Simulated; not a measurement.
## C: geometry relaxation (part 4 of 4)

Continued. System: C (slab, 9 atoms in the cell). Method: DFT PBEsol, scalar-relativistic, plane waves, PAW, spin-polarised; cutoff 420 eV, 12×12×1 k-mesh, Gaussian smearing of 0.05 eV, collinear spins. The structure derives from an entry of the Crystallography Open Database. The input holds or restrains some coordinates. It belongs to a series of runs on one base structure; here: C put at a top C site.

Geometry of the input (Å; fractional positions):
```
2.5129  0.0000  0.0000
-1.2565  2.1763  0.0000
0.0000  0.0000  25.6683
C  0.3333  0.6667  0.3311
C  0.0000  0.0000  0.3511
C  0.0000  0.0000  0.4111
C  0.6667  0.3333  0.4311
C  0.6667  0.3333  0.5040
C  0.3333  0.6667  0.5121
C  0.3333  0.6667  0.6427
C  0.0000  0.0000  0.6428
C  0.0000  0.0000  0.7020
```

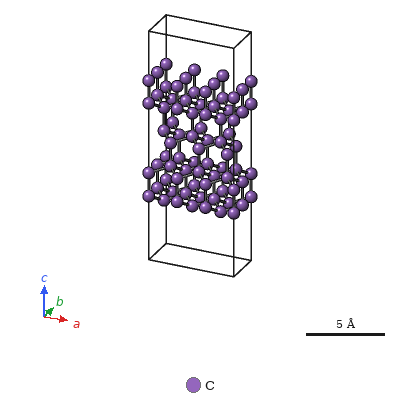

Fig. 1: The geometry at step 13 of the log (ball-and-stick view of the 3 × 2 repeat of the cell, with the vacuum cut short, seen slightly off an axis).

Trajectory as extended XYZ, continued:
```
9
Lattice="2.5129 0.0000 0.0000 -1.2565 2.1763 0.0000 0.0000 0.0000 25.6683" Properties=species:S:1:pos:R:3:forces:R:3 step=11 energy=-2213.38894
C     0.0000    1.4508    8.5000    0.0000   0.0000   3.2651
C     0.0000    0.0000    9.0129    0.0000   0.0000  -3.7464
C     0.0000    0.0000   10.5518    0.0000   0.0000   0.6831
C     1.2565    0.7254   11.0647    0.0000   0.0000  -0.1774
C     1.2565    0.7254   12.6086    0.0000   0.0000  -0.1017
C     0.0000    1.4508   13.1168    0.0000   0.0000   0.0005
C     0.0000    1.4508   14.6606    0.0000   0.0000  -0.4704
C     0.0000    0.0000   15.1693    0.0000   0.0000   0.2193
C     0.0000    0.0000   16.6603    0.0000   0.0000   0.3327
9
Lattice="2.5129 0.0000 0.0000 -1.2565 2.1763 0.0000 0.0000 0.0000 25.6683" Properties=species:S:1:pos:R:3:forces:R:3 step=12 energy=-2213.39455
C     0.0000    1.4508    8.5000    0.0000   0.0000   3.2678
C     0.0000    0.0000    9.0129    0.0000   0.0000  -3.7464
C     0.0000    0.0000   10.5518    0.0000   0.0000   0.6792
C     1.2565    0.7254   11.0647    0.0000   0.0000  -0.1813
C     1.2565    0.7254   12.6078    0.0000   0.0000  -0.0306
C     0.0000    1.4508   13.1177    0.0000   0.0000   0.0205
C     0.0000    1.4508   14.6605    0.0000   0.0000   0.0126
C     0.0000    0.0000   15.1845    0.0000   0.0000   0.0129
C     0.0000    0.0000   16.6859    0.0000   0.0000  -0.0342
9
Lattice="2.5129 0.0000 0.0000 -1.2565 2.1763 0.0000 0.0000 0.0000 25.6683" Properties=species:S:1:pos:R:3:forces:R:3 step=13 energy=-2213.39458
C     0.0000    1.4508    8.5000    0.0000   0.0000   3.2663
C     0.0000    0.0000    9.0129    0.0000   0.0000  -3.7461
C     0.0000    0.0000   10.5518    0.0000   0.0000   0.6787
C     1.2565    0.7254   11.0647    0.0000   0.0000  -0.1816
C     1.2565    0.7254   12.6078    0.0000   0.0000  -0.0312
C     0.0000    1.4508   13.1177    0.0000   0.0000   0.0197
C     0.0000    1.4508   14.6605    0.0000   0.0000   0.0132
C     0.0000    0.0000   15.1845    0.0000   0.0000   0.0105
C     0.0000    0.0000   16.6859    0.0000   0.0000  -0.0294
9
Lattice="2.5129 0.0000 0.0000 -1.2565 2.1763 0.0000 0.0000 0.0000 25.6683" Properties=species:S:1:pos:R:3:forces:R:3 step=14 energy=-2213.39462
C     0.0000    1.4508    8.5000    0.0000   0.0000   3.2661
C     0.0000    0.0000    9.0129    0.0000   0.0000  -3.7453
C     0.0000    0.0000   10.5518    0.0000   0.0000   0.6731
C     1.2565    0.7254   11.0647    0.0000   0.0000  -0.1934
C     1.2565    0.7254   12.6069    0.0000   0.0000   0.0018
C     0.0000    1.4508   13.1175    0.0000   0.0000  -0.0012
C     0.0000    1.4508   14.6600    0.0000   0.0000  -0.0011
C     0.0000    0.0000   15.1837    0.0000   0.0000   0.0009
C     0.0000    0.0000   16.6839    0.0000   0.0000  -0.0006
```

Summary:

| quantity | value |
| --- | --- |
| outcome | converged under the restraints of the input |
| electrons treated | 36 |
| free energy | −2213.3946 eV |
| work function, top face | 7.85 eV |
| work function, bottom face | 5.64 eV |
| Fermi energy | 0.573 eV |
| gap on the k-point mesh | none (metallic) |
| net moment of the cell | −1.00 μB |
| integrated absolute moment | 1.02 μB |
| final volume | 140.37 Å³ |
| work function (upper face) | 7.85 eV |
| largest force (length of the vector) at the end, held atoms and coordinates included | 3.745 eV/Å |
| hardware | 2 threads of Intel Xeon @ 2.90GHz (Ice Lake), 16 GiB of memory available, shared host |
| wall time | 3.8 min (CPU time 7.2 min) |
| peak memory | 0.5 GiB |

Remarks:

Warnings of the run: the exchange-correlation potential is rough where the density is thin.
